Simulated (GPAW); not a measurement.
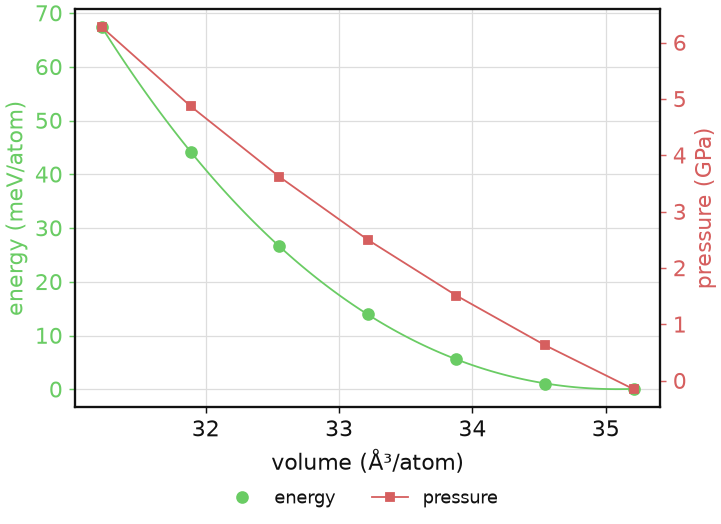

The figure shows the energy and pressure against volume for HgTe, space group F-43m (No. 216).

The given structure:
```xyz
2
Lattice="0.0000 3.2145 3.2145 3.2145 0.0000 3.2145 3.2145 3.2145 0.0000" Properties=species:S:1:pos:R:3 pbc="T T T"
Hg    0.0000    0.0000    0.0000
Te    4.8217    4.8217    4.8217
```

Computed with GPAW 26.7.0: PAW DFT in plane waves, on a grid or in atomic orbitals, no spin polarisation; energies at scaled volumes of the given cell, shape and fractions fixed, counted from the fit's minimum, third-order Birch-Murnaghan fit. Level: PBE with D3(BJ).

| setting | value |
| --- | --- |
| k mesh | 6×6×6 |
| occupations | Fermi–Dirac |
| smearing width | 0.05 eV |
| potentials | GPAW PAW data sets (gpaw data 1.2.1) |
| wave cutoff | 600 eV |
| program settings | basis pw |

Give the values behind the plot as a table.

```csv
volume (Å³/atom),energy (meV/atom),pressure (GPa)
31.22,67.35,6.27
31.89,44.23,4.87
32.55,26.62,3.62
33.22,13.92,2.50
33.88,5.56,1.51
34.54,1.07,0.63
35.21,0.05,-0.15
```

Keep in mind: the fit and the printed pressures may not fully agree, or the minimum may lie near the end of the range; spin-orbit coupling left out, heavy elements.

Cost: the PBE+D3(BJ) equation of state behind this (2 atoms in its input) took 39 s of wall time on one thread of AMD EPYC 9R45 (Zen 5). The host was shared with other jobs, which can slow a run.
